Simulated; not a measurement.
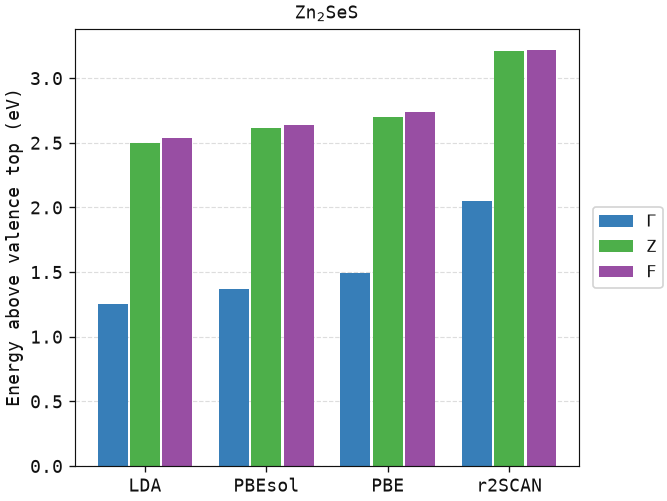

Lowest conduction level at each named k point, counted from the valence-band top at Γ, by several methods on one cell of Zn2SeS, space group R3m (No. 160), 4 atoms in the primitive cell; a = 3.907 Å, c = 19.151 Å (hexagonal axes). All runs are without spin-orbit coupling and carry no moments. In reduced coordinates of the cell that was run, Z is (0.5, 0.5, 0.5) and F is (0.5, 0.5, 0).

How do the methods rank at Γ?

From low to high: LDA 1.25, PBEsol 1.37, PBE 1.49, r2SCAN 2.05 eV.

Do the methods agree on which of these conduction levels is lowest?

Yes: all put it at Γ.

| method | program | Γ (eV) | Z (eV) | F (eV) |
| --- | --- | --- | --- | --- |
| LDA | LAPW | 1.25 | 2.50 | 2.54 |
| PBEsol | LAPW | 1.37 | 2.61 | 2.64 |
| PBE | unnamed code | 1.49 | 2.70 | 2.74 |
| r2SCAN | LAPW | 2.05 | 3.21 | 3.22 |

Settings. LDA: all-electron LAPW, 8×8×8 k mesh, Fermi-Dirac smearing of 0.05 eV. PBEsol: all-electron LAPW, 8×8×8 k mesh, Fermi-Dirac smearing of 0.05 eV. PBE: built-in PAW, 8×8×8 k mesh, 420 eV cutoff, Fermi-Dirac smearing of 0.05 eV. r2SCAN: all-electron LAPW, 8×8×8 k mesh, Fermi-Dirac smearing of 0.05 eV.

The runs come from different bases, which adds differences of its own. Spin-orbit coupling is left out, which matters for Se. LDA, GGA and most meta-GGA functionals understate gaps. The cell comes from a database of computed structures, and whether it is the stable form of this composition wasn't checked.

Wall-clock times with 4 atoms in the input: PBE single point, 7.9 s; LDA band structure, 86 s; PBEsol band structure, 88 s; r2SCAN band structure, 95 s. They ran on 2 threads of Arm Neoverse V1. Launch command of the longest: `dft run input.yaml --threads 2 --pin off --max-ram 8192MiB --backend cpu --events-out ev --progress --plain --runs-dir out`. This isn't a like-for-like benchmark. The hosts were shared with other jobs. The program was a development build.
